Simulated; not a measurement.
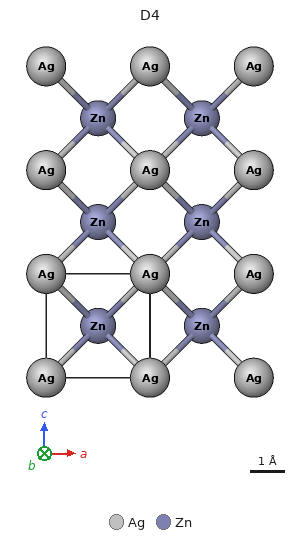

Crystalline ZnAg (set up in Pm-3m), relaxed (cell and atoms) with several dispersion corrections. The picture shows the result with D4. Style: ball-and-stick. Shown: the cell of the calculation, repeated 2 × 1 × 3 with one cell outlined, along the b axis.

Computed with an electronic-structure code: PBEsol, built-in PAW. Set-up: plane-wave cutoff 420 eV; k-point mesh 8 × 8 × 8; occupations fermi-dirac; smearing width 0.05 eV; no spin polarisation; cell and atoms relaxed; force threshold 0.01 eV/Å.

```csv
dispersion correction,volume (Å³/atom),a (Å)
D4,14.844,3.096
D3(BJ)-ATM,14.710,3.087
D3(BJ),14.539,3.075
none,?,?
```

Question: Estimate the missing row from the others, and compare with the calculation.

Answer: With none the volume is the largest of the series, above D4 (14.844). The calculation gives 15.183 Å³/atom (a = 3.120 Å). In order of volume: D3(BJ) < D3(BJ)-ATM < D4 < none; the spread is 4.4 %.

Whether another phase lies lower wasn't checked.

Timing: 4 timed runs behind this (inputs of 2 atoms) took 4.1 to 4.8 s of wall time each, on 2 threads of Arm Neoverse V2. Of these: PBEsol cell relaxation, 4.1 s; PBEsol+D4 cell relaxation, 4.8 s. This isn't a like-for-like benchmark. The hosts were shared, so the times are rough. The program was a development build.
